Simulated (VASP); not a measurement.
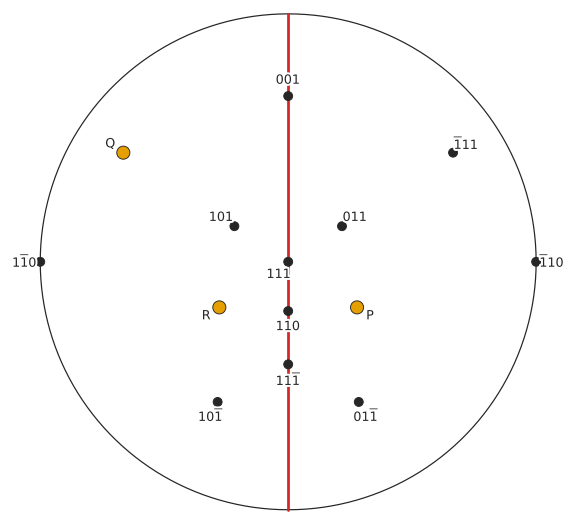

For SmB2, a cell listed in the Materials Project, as set up for an electronic-structure calculation: stereographic projection of plane normals (upper hemisphere) centred on (1 1 1). The drawing is computed from the coordinates (standard cell, symmetry found to 0.002 Å).

a = 3.334 Å, b = 3.334 Å, c = 4.031 Å, α = 90.00°, β = 90.00°, γ = 120.00°.

> Index the poles marked P, Q, R.

P is (0 1 0), in four indices (0 1 −1 0), 36.8° from the centre; Q is (1 −1 1), in four indices (1 −1 0 1), 77.1° from the centre; R is (1 0 0), in four indices (1 0 −1 0), 36.8° from the centre.

> Which zone does the coloured great circle trace?

The zone [1 −1 0]: its poles satisfy h − k = 0.

> What is the angle between the normals of (−1 1 1) and (1 1 −1), and what are their d_hkl = 1/|g|?

102.9°; d = 2.347 Å and 1.541 Å.

Run time: the PBE single point behind this (3 atoms in its input) took 3.7 min on one MPI rank of AMD EPYC 9R45 (Zen 5). The command was `mpirun -np 1 vasp_std > vasp.out`. The host was shared with other jobs, which can slow a run.
